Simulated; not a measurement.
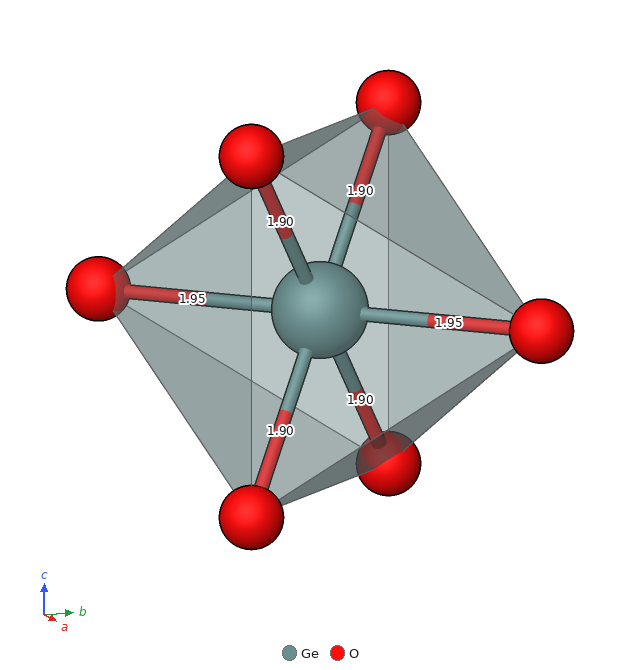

The GeO6 unit about Ge in GeO₂. Origin: the end point of a relaxation with the program, DFT PBE, scalar-relativistic, plane waves, PAW.

GeO2, space group P4_2/mnm (No. 136), a = 4.488 Å, b = 4.488 Å, c = 2.905 Å, α = 90.00°, β = 90.00°, γ = 90.00°

| site | Wyckoff | x | y | z |
| --- | --- | --- | --- | --- |
| Ge | 2a | 0.0000 | 0.0000 | 0.0000 |
| O | 4f | 0.3071 | 0.3071 | 0.0000 |

Give the distortion indices.

It is closest to the octahedron.

```tsv
measure	value
mean bond length	1.916 Å
bond-length distortion index (Baur)	0.012
effective coordination number (Hoppe)	5.97
shape measure against the octahedron	0.49
shape measure against the trigonal prism	16.01
centre off the ligands' centroid by	0.00 Å
polyhedral volume	9.24 Å³
quadratic elongation	1.010
bond-angle variance	34.6 deg²
```

Timing: the PBE cell relaxation behind this (12 atoms in its input) took 32 s of wall time on 2 threads of Arm Neoverse V1, with a peak memory of 0.62 GiB. The host was shared with other jobs. The program was a development build.
